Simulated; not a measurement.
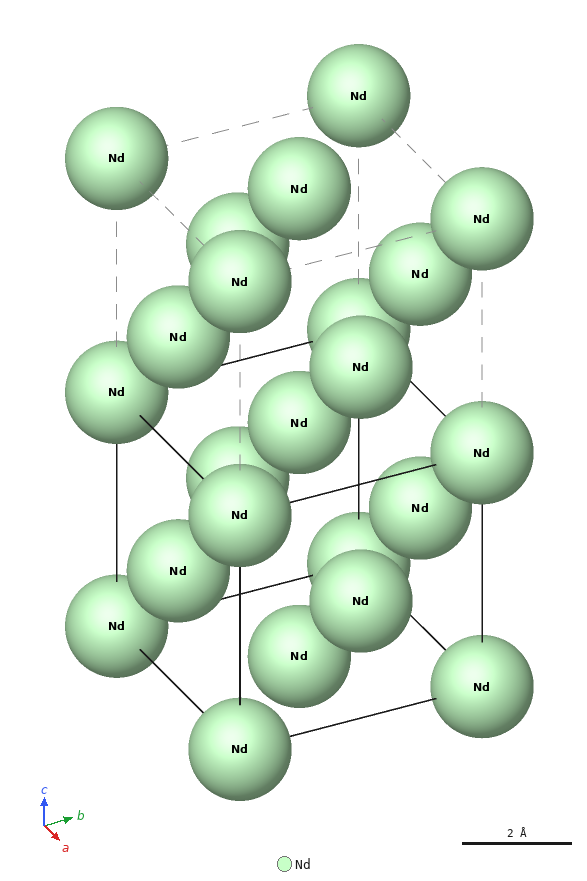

Shown here is a spheres-only view of the crystal, taken from a general direction. One conventional unit cell is drawn solid; the view covers 1×1×2 cells. Cell: a = 5.013 Å, b = 5.013 Å, c = 5.013 Å, α = 90.00°, β = 90.00°, γ = 90.00°.

Summary of the structure:

- The element is neodymium.
- Symmetry: Fm-3m (No. 225), face-centred cubic lattice.
- This arrangement goes by the name face-centred cubic (Cu type).
- The cell holds four atoms.
- Around each Nd lie twelve Nd in a cuboctahedral arrangement at about 3.5 Å.

The model was built from a structure as deposited in the Crystallography Open Database. The cell was then strained or its atoms displaced on purpose. A calculation with the program used it as input.

The run behind this needed 58 s of wall time on one thread (processor not recorded). Command: `dft run input.yaml --threads 1 --pin off --max-ram 3072MiB --backend cpu --events-out ev --progress --plain --runs-dir out`. The program was a development build.
